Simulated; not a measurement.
# Calculations on SnS$_{2}$

Part 1: Relaxation

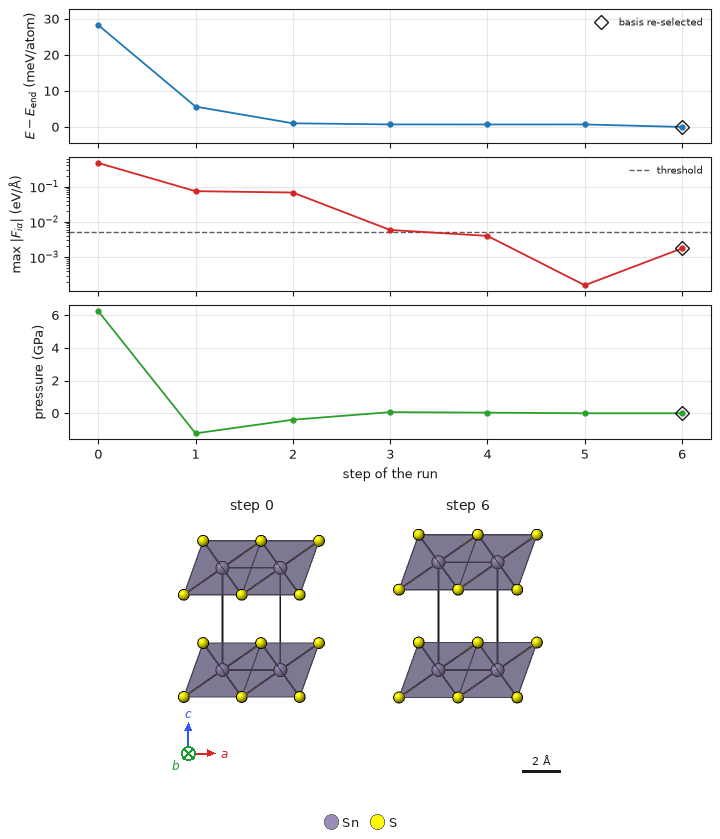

First and last geometry of a relaxation of solid SnS2 (set up in P-3m1), with the history of the run. The picture is a polyhedral view of the cell of the calculation, seen along the b axis.

Level of theory: DFT PBE+D3(BJ), scalar-relativistic, plane waves, PAW. (plane-wave cutoff 420 eV; k-point mesh 12 × 12 × 6; occupations gaussian; smearing width 0.02 eV; no spin polarisation; cell and atoms relaxed; force threshold 0.005 eV/Å; at most 80 steps)

### Read the history and describe the run.

It converged. Over 5 accepted moves (6 points after the start) the energy falls by 28.3 meV per atom. The largest force component goes from 0.47 to 0.0018 eV/Å. Pressure: 6.25 GPa at the start and 0.00 GPa at the end. The SCF was repeated once at an unchanged geometry on a basis and grid sized afresh for the cell, which shifted the energy by 0.7 meV per atom at most. The largest moves relative to the cell, 0.052 Å, are those of S atoms. Sn stays in place. Cell: a = b 3.598 → 3.670 Å (+2.0 %), c 5.494 → 5.800 Å (+5.6 %). Volume +9.8 %. Some distances before and after: S–Sn 2.533 → 2.583 Å. The space group stays P-3m1 (No. 164).

```
step  E − E(0), meV/atom  largest force component, eV/Å  pressure, GPa  volume, Å³/atom                      note
   0                0.00                         0.4694           6.25           20.535                          
   1              -22.64                         0.0744          -1.23           23.073                          
   2              -27.28                         0.0680          -0.39           22.489                          
   3              -27.59                         0.0059           0.07           22.483                          
   4              -27.60                         0.0040           0.04           22.521                          
   5              -27.60                         0.0002           0.00           22.548                          
   6              -28.29                         0.0018           0.00           22.548  same geometry, new basis
```

Part 2: Relaxation

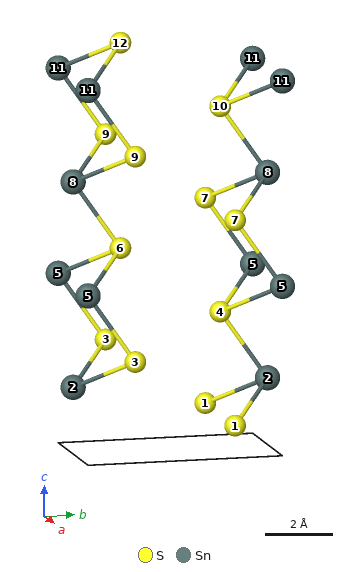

A slab of composition SnS₂ (cut from the P-3m1 phase), before the relaxation. A ball-and-stick model of the cell of the calculation, outlined in the plane, without the vacuum, seen slightly off an axis.

Case: (1 0 0) slab, atoms relaxed. The slab is the (1 0 0) face of SnS2.

The calculation used DFT PBEsol, scalar-relativistic, plane waves, PAW.

Input
```yaml
crystal:
  lattice:
    - [3.6513143057, 0.0, 0.0]
    - [0.0, 6.0589189068, 0.0]
    - [0.0, 0.0, 26.594480135]
  atoms:
    - { symbol: S, position: [0.0, 0.7567569613, 0.2820134089] }
    - { symbol: Sn, position: [0.5, 0.0, 0.3216473345] }
    - { symbol: S, position: [0.0, 0.2432430387, 0.3612812602] }
    - { symbol: S, position: [0.5, 0.7567569613, 0.4009151858] }
    - { symbol: Sn, position: [0.0, 0.0, 0.4405491115] }
    - { symbol: S, position: [0.5, 0.2432430387, 0.4801830372] }
    - { symbol: S, position: [0.0, 0.7567569613, 0.5198169628] }
    - { symbol: Sn, position: [0.5, 0.0, 0.5594508885] }
    - { symbol: S, position: [0.0, 0.2432430387, 0.5990848142] }
    - { symbol: S, position: [0.5, 0.7567569613, 0.6387187398] }
    - { symbol: Sn, position: [0.0, 0.0, 0.6783526655] }
    - { symbol: S, position: [0.5, 0.2432430387, 0.7179865911] }
basis:
  ecutwfc: 420
kpoints:
  mp_grid: { grid: [7, 5, 1] }
hamiltonian:
  xc: pbesol
scf:
  occupations: { method: gaussian, width: 0.05 }
output:
  forces: true
  eigenvalues: true
  write_density: true
  write_potential: true
  elf: true
  volumetric_format: npy
relax:
  adjacent_minimum: "off"
  f_tol: 0.02
  max_steps: 60
efield:
  axis: 3
  dipole_correction: true
  ramp_width: 0.04
```

Command:
```bash
dft run input.yaml --threads 1 --pin off --max-ram 2560MiB --backend cpu --events-out ev --progress --plain --runs-dir out
```

Q: What does the optimiser find from here?

A: Over 6 geometry steps the energy falls by 0.820 eV per cell of the calculation. The largest force component goes from 2 to 0.0049 eV/Å. The largest moves relative to the layer's centre, 0.48 Å, are those of S1 and S12. S1 goes at 52° to the normal (−c side). By element the largest moves are S 0.48 Å, Sn 0.24 Å. The lattice vectors keep their values. Among the contacts that change: S1–Sn2 2.572 → 2.454 Å, S9–Sn11 2.572 → 2.502 Å, S10–Sn11 2.572 → 2.629 Å, S4–Sn5 2.572 → 2.594 Å. Bond angles that change, for instance: S10–Sn11–S12 180.0° → 160.6°, S9–Sn11–S12 90.4° → 107.2°, Sn2–S1–Sn2 90.4° → 96.1°.

After the run, drawn alike:

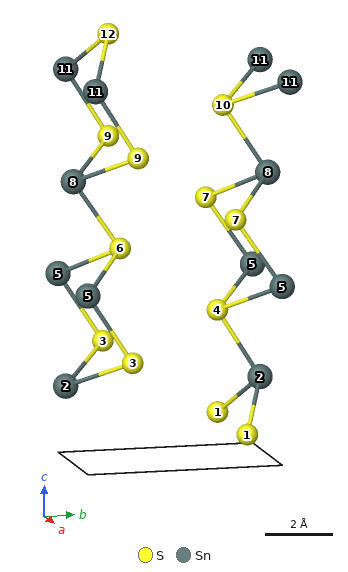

Part 3: A change

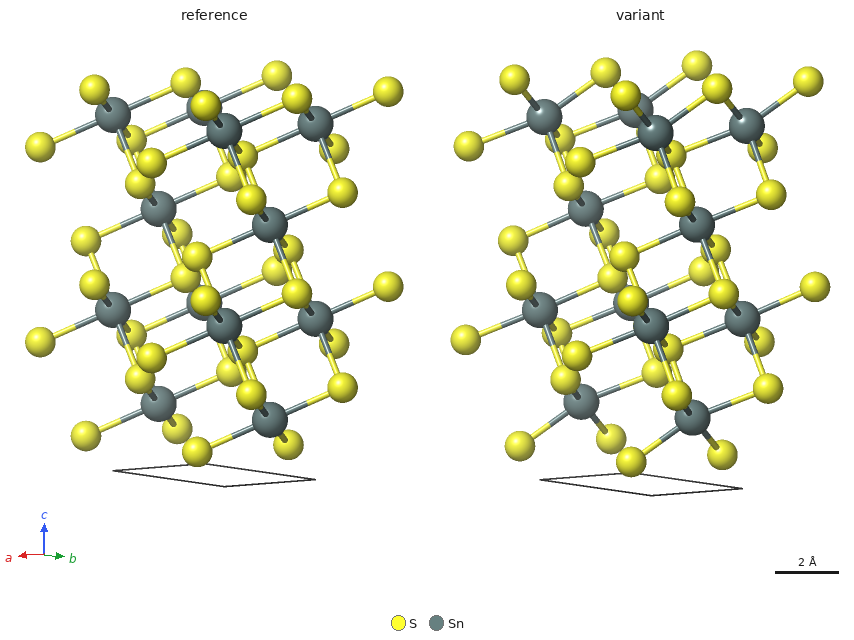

Left: a (1 0 0) slab of SnS₂ as cut from the relaxed bulk. Right: the same structure after one change, at the same scale. Style: ball-and-stick. Shown: the cell of the calculation, outlined in the plane, without the vacuum, from a free direction.

Computed with an electronic-structure code, DFT PBEsol, scalar-relativistic, plane waves, PAW. (plane-wave cutoff 420 eV; occupations gaussian; no spin polarisation) The k-mesh is chosen for each cell (12×12×6, 7×5×1). Smearing widths differ between the runs.

The atoms of the slab are relaxed at the bulk's in-plane cell.

Q: What does the change do?

A: The surface energy (mean of the two faces) falls from 0.72 to 0.42 J/m². The top spacing, between the S and Sn planes, goes from 1.05 to 1.40 Å (+32.4 %), the bottom one (S to Sn) from 1.05 to 1.40 Å (+32.4 %). The lattice vectors keep their values. The largest moves relative to the layer's centre, 0.48 Å, are those of S atoms. Largest moves by element: S 0.48 Å, Sn 0.24 Å. Among the bonded contacts that change: S–Sn 2.572 → 2.454 to 2.629 Å.

Part 4: Scan

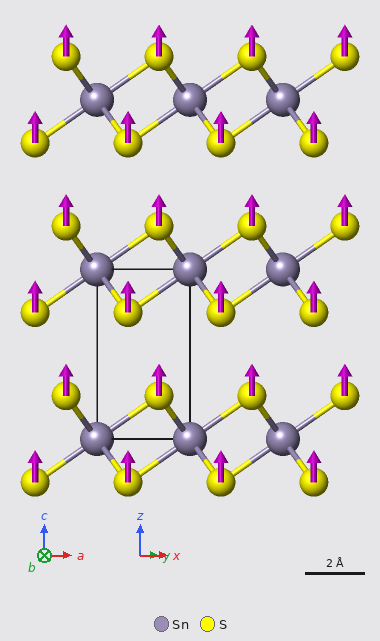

A scan of a crystal of SnS2 (P-3m1): the whole S sublattice is shifted rigidly, along Cartesian [0 0 1], all else fixed. The picture shows the reference cell. The purple arrows give the direction of positive displacement. A ball-and-stick model of the cell of the calculation, repeated 2 × 1 × 2 with one cell outlined, seen along the b axis.

Computed with an electronic-structure code, DFT PBE+D3(BJ), scalar-relativistic, plane waves, PAW. (plane-wave cutoff 420 eV; k-point mesh 12 × 12 × 6; occupations gaussian; smearing width 0.05 eV; no spin polarisation). Energies (free energies at the smearing named) are counted from the relaxed crystal.

Input file:
```yaml
crystal:
  lattice:
    - [3.6697414776, 0.0, 0.0]
    - [-1.8348707388, 3.1780893449, 0.0]
    - [0.0, 0.0, 5.7999210185]
  atoms:
    - { symbol: Sn, position: [0.0, 0.0, 0.0] }
    - { symbol: S, position: [0.6666666667, 0.3333333333, 0.2548559188] }
    - { symbol: S, position: [0.3333333333, 0.6666666667, 0.7451440812] }
basis:
  ecutwfc: 420
kpoints:
  mp_grid: { grid: [12, 12, 6] }
hamiltonian:
  xc: pbe
  dispersion: d3bj
scf:
  occupations: { method: gaussian, width: 0.05 }
output:
  forces: true
  stress: true
  eigenvalues: true
  write_density: true
  write_potential: true
  elf: true
  volumetric_format: npy
```

Command:
```bash
dft run input.yaml --threads 1 --pin off --max-ram 2560MiB --backend cpu --events-out ev --progress --plain --runs-dir out
```

**What energies does the calculation give (the displacement: −0.1000, −0.0750, −0.0500, −0.0250, 0.0000, 0.0125, 0.0250, 0.0375, 0.0500, 0.0625, 0.0750, 0.0875, 0.1000 Å)?**

```csv
displacement (Å),energy change (meV/cell)
−0.1000,84.7
−0.0750,47.7
−0.0500,21.2
−0.0250,5.3
0.0000,0.0
0.0125,1.3
0.0250,5.3
0.0375,11.9
0.0500,21.2
0.0625,33.1
0.0750,47.7
0.0875,64.9
0.1000,84.7
```

Points that are alike by symmetry were computed once.

Of the computed points the lowest is at the displacement 0.00 Å, 0.0 meV/cell. At the ends of the scan the energy is 84.7 meV/cell (−0.10 Å) and 84.7 meV/cell (0.10 Å). A fit over the points gives a curvature at zero of about 17 eV/Å² per cell. The well is symmetric. At the highest point the shortest interatomic distance is 2.53 Å, against 2.58 Å in the reference. The distortion takes the space group from P-3m1 to P3m1.

Wall-clock times, where recorded: PBE+D3(BJ) single point (9 runs, 3 atoms), 7.7 to 13 s each; PBEsol single point (2 runs, 3 to 12 atoms), 15 s to 1.8 min each; PBEsol relaxation (12 atoms), 9.5 min. They ran on one thread of Intel Xeon Platinum 8259CL (Skylake/Cascade Lake) or Intel Xeon at 2.7 GHz. Each time covers all that its run computed. The hosts were shared, so the times are rough. The program was a development build.
